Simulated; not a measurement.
**Mo2SeS3: density, localisation and related maps**

The calculation's input:

```
crystal:
  lattice:
    - [3.2048248834, 0.0, 0.0]
    - [-1.6024124417, 2.7754597637, 0.0]
    - [0.0, 0.0, 12.5960886311]
  atoms:
    - { symbol: Mo, position: [0.3333333333, 0.6666666667, 0.7472532725] }
    - { symbol: Mo, position: [0.0, 0.0, 0.2573177086] }
    - { symbol: Se, position: [0.3333333333, 0.6666666667, 0.1220575194] }
    - { symbol: S, position: [0.0, 0.0, 0.8699169086] }
    - { symbol: S, position: [0.0, 0.0, 0.6244685158] }
    - { symbol: S, position: [0.3333333333, 0.6666666667, 0.3789860652] }
kpoints:
  mp_grid: { grid: [12, 12, 2] }
  band_path:
    path:
      - [0.0, 0.0, 0.0]
      - [0.5, 0.0, 0.0]
      - [0.3333333333, 0.3333333333, 0.0]
      - [0.0, 0.0, 0.5]
      - [0.5, 0.0, 0.5]
      - [0.3333333333, 0.3333333333, 0.5]
    npoints: 1
hamiltonian:
  xc: lda
scf:
  occupations: { method: fixed }
  n_extra_bands: 5
output:
  forces: true
  stress: true
  eigenvalues: true
  write_density: true
  write_potential: true
  elf: true
  volumetric_format: npy
```

Launched as:

```sh
dft run input.yaml --threads 4 --pin off --max-ram 5529MiB --backend cpu --events-out ev --progress --plain --runs-dir out
```

Below, planes, directions and counts refer to the conventional cell (a = 3.20 Å, b = 3.20 Å, c = 12.60 Å, α = 90.00°, β = 90.00°, γ = 120.00°).

Space group P3m1; a cell that goes back to a database of computed crystals (as listed there, or changed since), not necessarily the ambient phase; started from the database structure prototype, which need not be the ambient phase; not relaxed (largest force 0.3 eV/Å); computed pressure about −5 GPa in this cell; computed without spin polarisation.

The calculation used an electronic-structure code, DFT, LDA, plane waves, PAW.

The density is the valence pseudo-density of a PAW calculation; it isn't the true density close to the nuclei.

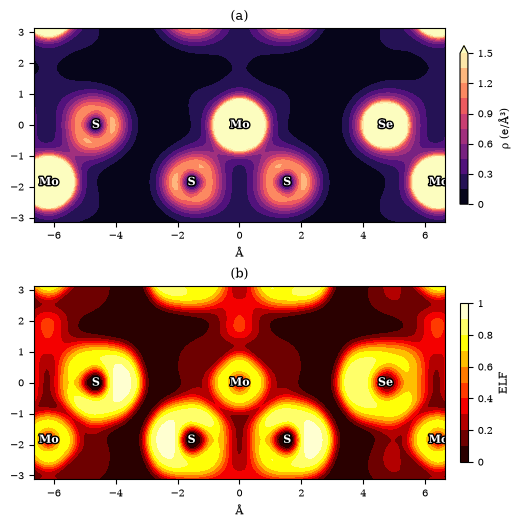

Figure 1. (a) valence pseudo-density; (b) electron localisation function on the (110) plane of the conventional cell.

Q: What does the map show?

A: The section cuts through Mo, Se and S sites.
Mo–S (2.40 Å): the density is about 0.61 e/Å³ at the midpoint; the ELF peaks at about 0.85 in the valence shell of S, 0.8 Å from its nucleus, and is about 0.45 at the midpoint.
Mo–Se (2.52 Å): the density is about 0.54 e/Å³ at the midpoint; the ELF is about 0.50 at the midpoint.
Between the atoms the lowest density in this plane is 0.01 e/Å³.
The features right at Mo lie inside the PAW spheres, where the map follows smoothed inner orbitals and isn't to be read closely.

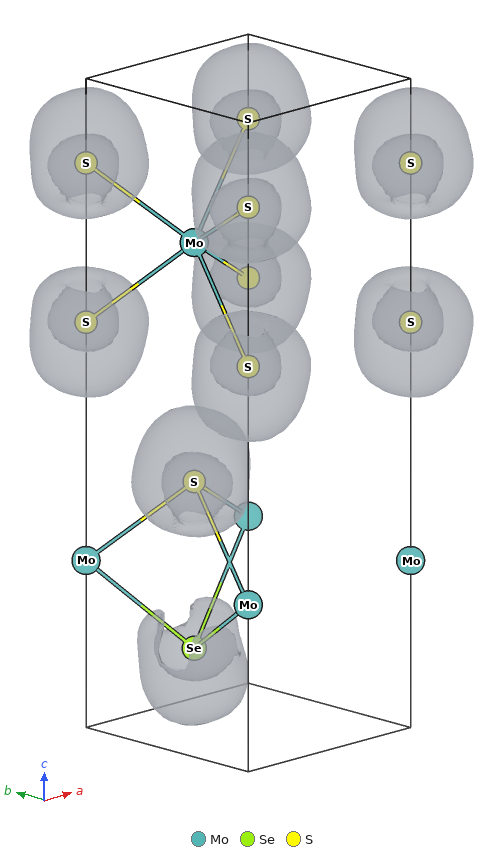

Figure 2. Isosurface of the electron localisation function at 0.75 (grey), seen at an oblique angle. Only the valence region is drawn (cores and ρ < 0.01 e/Å³ removed). Sticks mark near contacts.

Q: Describe the localisation domains.

A: The ELF exceeds this value in three regions wrapped around S (the valence shell of each) and one region wrapped around Se (its valence shell), counted in one cell of 6 atoms. Any copies at cell faces, edges or corners count once.

Q: Does the calculation make it a metal, or give it a gap?

A: It is gapped, with a Kohn–Sham gap of 0.73 eV at the computed k-points, an upper bound to the gap of this method.

The LDA single point behind this (6 atoms in its input) took 5.8 s of wall time on 4 threads of Arm Neoverse V1, with a peak memory of 0.46 GiB. The host was shared, so the time is rough. The program was a development build.
